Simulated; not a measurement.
# Two runs on TiSi2

System: TiSi2 (Cmcm, 6 atoms in the cell).
Method of the first run: DFT PBE, scalar-relativistic, plane waves, PAW, no spin polarisation.

The structure comes from a database or a generator, so it may or may not be a known phase. Text and figures count atoms from 1; the logs count them from 0 in places.

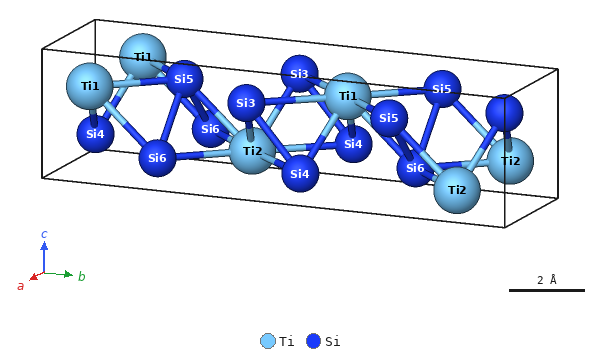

Fig. 1: The structure (ball-and-stick view of the cell 2 times as large as that of the calculation, set on its symmetry axes, seen slightly off an axis; atoms are numbered from 1 in the order of the input). An atom can appear more than once, as a periodic image.

**Input, the first run**
```yaml
crystal:
  lattice:
    - [1.76510501, -6.75928164, 0.0]
    - [1.76510501, 6.75928164, 0.0]
    - [0.0, 0.0, 3.56517386]
  atoms:
    - { symbol: Ti, position: [0.89688193, 0.10311807, 0.75] }
    - { symbol: Ti, position: [0.10311807, 0.89688193, 0.25] }
    - { symbol: Si, position: [0.55825144, 0.44174856, 0.75] }
    - { symbol: Si, position: [0.44174856, 0.55825144, 0.25] }
    - { symbol: Si, position: [0.24968518, 0.75031482, 0.75] }
    - { symbol: Si, position: [0.75031482, 0.24968518, 0.25] }
basis:
  ecutwfc: 420
kpoints:
  mp_grid: { grid: [6, 6, 6] }
hamiltonian:
  xc: pbe
scf:
  occupations: { method: gaussian, width: 0.1 }
  lower_state_search: "off"
output:
  forces: true
  stress: true
  eigenvalues: true
```

Launched with:
```bash
dft run input.yaml --threads 1 --pin off --max-ram 2560MiB --backend cpu --events-out ev --progress --plain --runs-dir out
```

Hardware: 1 thread of Arm Neoverse V1, 24 GiB of memory available, shared host.

**Output, shortened to warnings, some set-up lines, iterations and results (the first run)**
```
Basis set: ecut = 420 eV, 1669 PW (Γ), exchange–correlation on 96×96×48 points (8 copies of the dense FFT grid, shifted against one another)
Symmetry: 8 space group operations
k-points: 52 of 216
Initial density: superposition of atomic densities (neutral atoms: chi_scale 0, normalization atom), corrected by the library's trained network
[...]
SCF iter   1: F=—  HF=-7545.963158 eV  |F-HF|=—  |Δ(HF+E_count)|=         —  Δρ=6.06e-3  dr2=4.66e-2  ethr=1.77e-3  ⟨swp⟩=6.1  Hψ=6704  notcnv=0
SCF iter   2: F=—  HF=-7545.957968 eV  |F-HF|=—  |Δ(HF+E_count)|=   5.19e-3  Δρ=2.43e-3  dr2=7.69e-3  ethr=1.16e-4  ⟨swp⟩=1.3  Hψ=1811  notcnv=0
SCF iter   3: F=—  HF=-7545.957384 eV  |F-HF|=—  |Δ(HF+E_count)|=   5.84e-4  Δρ=6.09e-4  dr2=6.18e-4  ethr=1.92e-5  ⟨swp⟩=2.0  Hψ=1490  notcnv=0
SCF iter   4: F=—  HF=-7545.957340 eV  |F-HF|=—  |Δ(HF+E_count)|=   4.39e-5  Δρ=1.21e-4  dr2=2.80e-5  ethr=1.55e-6  ⟨swp⟩=2.0  Hψ=1531  notcnv=0
SCF iter   5: F=—  HF=-7545.957423 eV  |F-HF|=—  |Δ(HF+E_count)|=   8.31e-5  Δρ=2.61e-5  dr2=8.80e-7  ethr=6.99e-8  ⟨swp⟩=2.1  Hψ=1721  notcnv=0
SCF iter   6: F=-7545.957423 eV  HF=-7545.957423 eV  |F-HF|=2.26e-8  |Δ(HF+E_count)|=   1.44e-8  Δρ=5.70e-6  dr2=3.98e-8  ethr=2.50e-10  ⟨swp⟩=8.4  Hψ=5997  notcnv=0
SCF 1 converged in 6 iterations: F = -7545.957423 eV  dr2 = 3.98e-8
SCF converged after 6 iterations
Free energy (F): -7545.957423 eV
Harris-Foulkes:  -7545.957423 eV  (|F-HF|=2.26e-8)
Internal energy: -7545.947689 eV  (E = F + TS)
E sigma→0 (E₀):  -7545.952556 eV
Entropy (-TS):   -0.009734 eV (-1.622 meV/atom)
Fermi energy:    12.964433 eV
--- Per-component energies (eV) ---
  E_band       = -223.518783
  E_kinetic    = 720.789418
  E_local      = -2069.848155  (includes V_loc(G=0)·N_el)
  E_nonlocal   = 118.743228
  E_hartree    = 900.730090
  E_xc         = -423.450306
  E_vxc        = -441.482929  (∫ρ·V_xc dr)
  E_paw        = -4147.094324  (= ΣΔE_a)
  E_vpaw       = -353.175848  (= ΣTr[D̂ρ^β])
  E_aug_tail   = 0.000284  (compensation charges beyond the density's cutoff)
  E_ewald      = -2645.817923
  E_smearing   = -0.009734  (= −TS)
  E_closure    = -0.000000  (closes the sum)
  Σ components = -7545.957423   (vs F -7545.957423, Δ=0.00e0)
--- Forces (eV/Å), atoms counted from 1 ---
  atom   1  Ti    -0.00000000    -0.03651958     0.00000000
  atom   2  Ti     0.00000000     0.03651958     0.00000000
  atom   3  Si    -0.00000000    -0.21850266    -0.00000000
  atom   4  Si     0.00000000     0.21850266     0.00000000
  atom   5  Si     0.00000000     0.04078919     0.00000000
  atom   6  Si    -0.00000000    -0.04078919    -0.00000000
  max |Σ_I F_I| component: 2.10e-17 eV/Å
--- Stress (GPa, compression-positive) ---
        2.034534      -0.000000      -0.000000
       -0.000000       1.686259      -0.000000
       -0.000000      -0.000000       1.946007
  P = ⅓ Tr σ = 1.8889 GPa (18.889 kbar)
```

The input of the second run differs as follows (lines with − go, lines with + come):
```diff
-    - { symbol: Ti, position: [0.89688193, 0.10311807, 0.75] }
-    - { symbol: Ti, position: [0.10311807, 0.89688193, 0.25] }
+    - { symbol: Ti, position: [0.89688193, 0.10311807, 0.75], spin: 1.0 }
+    - { symbol: Ti, position: [0.10311807, 0.89688193, 0.25], spin: 1.0 }
+  populations: true
+magnetization:
+  spin_polarized: true
```

Predict how the results change.

The energy is the same within 0.01 meV per atom. With spin allowed, the absolute moment of the cell comes to 0.00 μB. The SCF takes 16 iterations against 6. On the same kind of shared host the second run took about 4.9 times as long. The two runs start from different initial densities, which also moves the count.

**Output, shortened to warnings, some set-up lines, iterations and results (the second run)**
```
WARN: the starting moments were not kept: the SCF closed with an absolute magnetisation of 2.2e-6 μB, where they sum to 2 μB in size (2 sites). That is at most 0.1 of that sum. Measured as dr2_m measures the in/out step, that magnetisation stands 3.2e-13 eV from none, at or under the dr2_threshold of 1.0e-7 eV: it is no larger than a step whose dr2_m would equal this threshold. The system may …
Basis set: ecut = 420 eV, 1669 PW (Γ), exchange–correlation on 96×96×48 points (8 copies of the dense FFT grid, shifted against one another)
Symmetry: 8 space group operations
k-points: 52 of 216
Initial density: superposition of atomic densities (chi_scale 0.1, normalization cell)
[...]
SCF iter   1: F=—  HF=-7546.001643 eV  |F-HF|=—  |Δ(HF+E_count)|=         —  Δρ=4.46e-2 (↑4.46e-2 ↓2.82e-2)  dr2=1.15e0  dr2_m=8.29e-1  M=0.374 μB ∫|m|=0.649 μB  β_m=0.30  …
SCF iter   2: F=—  HF=-7545.963893 eV  |F-HF|=—  |Δ(HF+E_count)|=   3.77e-2  Δρ=3.03e-2 (↑3.03e-2 ↓2.44e-2)  dr2=6.56e-1  dr2_m=4.64e-1  M=0.305 μB ∫|m|=0.559 μB  β_m=0.30  …
SCF iter   3: F=—  HF=-7545.893194 eV  |F-HF|=—  |Δ(HF+E_count)|=   7.07e-2  Δρ=2.05e-2 (↑1.79e-2 ↓2.05e-2)  dr2=1.81e-1  dr2_m=2.63e-1  M=0.251 μB ∫|m|=0.478 μB  β_m=0.30  …
SCF iter   4: F=—  HF=-7545.895021 eV  |F-HF|=—  |Δ(HF+E_count)|=   1.83e-3  Δρ=1.46e-2 (↑1.46e-2 ↓1.40e-2)  dr2=2.84e-3  dr2_m=1.59e-1  M=0.200 μB ∫|m|=0.392 μB  β_m=0.30  …
SCF iter   5: F=—  HF=-7545.918947 eV  |F-HF|=—  |Δ(HF+E_count)|=   2.39e-2  Δρ=1.11e-2 (↑1.11e-2 ↓1.10e-2)  dr2=1.48e-3  dr2_m=9.43e-2  M=0.167 μB ∫|m|=0.328 μB  β_m=0.30  …
[... 7 lines ...]
SCF iter  13: F=-7545.957423 eV  HF=-7545.957423 eV  |F-HF|=7.28e-8  |Δ(HF+E_count)|=   1.19e-6  Δρ=7.84e-6 (↑7.84e-6 ↓6.62e-6)  dr2=1.94e-8  dr2_m=3.72e-8  M=0.000 μB …
SCF iter  14: F=-7545.957423 eV  HF=-7545.957423 eV  |F-HF|=2.85e-9  |Δ(HF+E_count)|=   1.24e-7  Δρ=1.55e-6 (↑1.55e-6 ↓1.27e-6)  dr2=3.64e-10  dr2_m=1.44e-9  M=0.000 μB …
SCF iter  15: F=-7545.957423 eV  HF=-7545.957423 eV  |F-HF|=8.28e-11  |Δ(HF+E_count)|=   4.22e-9  Δρ=2.53e-7 (↑2.53e-7 ↓2.44e-7)  dr2=1.49e-11  dr2_m=4.29e-11  M=-0.000 μB …
SCF iter  16: F=-7545.957423 eV  HF=-7545.957423 eV  |F-HF|=0.00e0  |Δ(HF+E_count)|=  1.22e-10  Δρ=4.24e-8 (↑4.24e-8 ↓3.88e-8)  dr2=1.08e-12  dr2_m=8.96e-13  M=-0.000 μB …
SCF 1 converged in 16 iterations: F = -7545.957423 eV  dr2 = 1.08e-12
SCF converged after 16 iterations
Magnetization: -0.0000 μB (20.0000 up, 20.0000 down)
Absolute magnetization: 0.0000 μB (∫|ρ↑−ρ↓|, with the PAW one-centre terms)
Spin contamination: 0.0000 ħ² per cell (⟨S²⟩ above its minimum at these occupations)
Per-site moments (μB) at R_I (Å): [(-3.512115763166533e-7, 1.06462513169154), (-3.512115763234337e-7, 1.06462513169154), (1.277989346189187e-7, 0.9812029007614935), (1.2779893456157095e-7, 0.9812029007614935), (1.6171957911337523e-7, 1.0348147942832695), (1.617195791417716e-7, 1.0348147942832695)]
Free energy (F): -7545.957423 eV
Harris-Foulkes:  -7545.957423 eV  (|F-HF|=0.00e0)
Internal energy: -7545.947688 eV  (E = F + TS)
E sigma→0 (E₀):  -7545.952556 eV
Entropy (-TS):   -0.009735 eV (-1.622 meV/atom)
Fermi energy:    12.964461 eV
--- Per-component energies (eV) ---
  E_band       = -223.517779
  E_kinetic    = 720.788924
  E_local      = -2069.843094  (includes V_loc(G=0)·N_el)
  E_nonlocal   = 118.742546
  E_hartree    = 900.725772
  E_xc         = -423.450411
  E_vxc        = -441.483068  (∫ρ·V_xc dr)
  E_paw        = -4147.093786  (= ΣΔE_a)
  E_vpaw       = -353.174936  (= ΣTr[D̂ρ^β])
  E_aug_tail   = 0.000284  (compensation charges beyond the density's cutoff)
  E_ewald      = -2645.817923
  E_smearing   = -0.009735  (= −TS)
  E_closure    = -0.000000  (closes the sum)
  Σ components = -7545.957423   (vs F -7545.957423, Δ=0.00e0)
--- Forces (eV/Å), atoms counted from 1 ---
  atom   1  Ti    -0.00000000    -0.03637012     0.00000000
  atom   2  Ti     0.00000000     0.03637012     0.00000000
  atom   3  Si    -0.00000000    -0.21849382    -0.00000000
  atom   4  Si     0.00000000     0.21849382     0.00000000
  atom   5  Si     0.00000000     0.04077666     0.00000000
  atom   6  Si    -0.00000000    -0.04077666    -0.00000000
  max |Σ_I F_I| component: 3.49e-17 eV/Å
--- Stress (GPa, compression-positive) ---
        2.034597      -0.000000      -0.000000
       -0.000000       1.686307      -0.000000
       -0.000000      -0.000000       1.946351
  P = ⅓ Tr σ = 1.8891 GPa (18.891 kbar)
--- Löwdin populations: 6 sites ---
  site symbol       q [e]    m [muB]
     0     Ti     11.6191    -0.0000
     1     Ti     11.6191    -0.0000
     2     Si      4.1339     0.0000
     3     Si      4.1339     0.0000
     4     Si      4.0422     0.0000
     5     Si      4.0422     0.0000
  spilling = 0.010240 (of n_electrons = 40.000000)
```

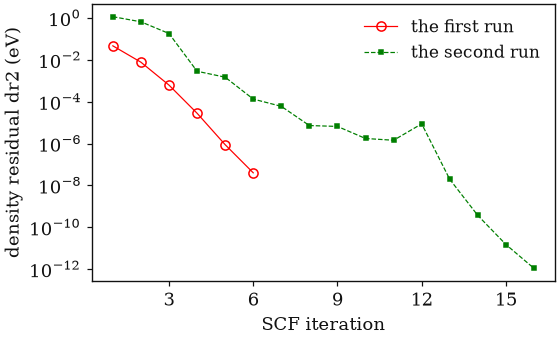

Fig. 2: Convergence of the two runs: density residual dr2 against the SCF iteration. The first run takes 6 iterations in all, and the second run takes 16.

**The two runs side by side**

| quantity | the first run | the second run |
| --- | --- | --- |
| outcome | converged | converged |
| free energy per atom (eV) | −1257.6596 | −1257.6596 |
| energy per atom, smearing taken to zero (eV) | −1257.6588 | −1257.6588 |
| gap on the mesh (eV) | 0.00 | 0.00 |
| pressure (GPa) | 1.89 | 1.89 |
| largest force (eV/Å) | 0.219 | 0.218 |
| SCF iterations | 6 | 16 |
| irreducible k-points | 52 | 52 |
| plane waves at Γ | 1669 | 1669 |
| net moment of the cell (μB) | – | 0.00 |
| absolute moment of the cell (μB) | – | 0.00 |
| wall time (shared host) | 6.2 s | 30 s |

For the second run: Warnings: starting moments were lost or changed.
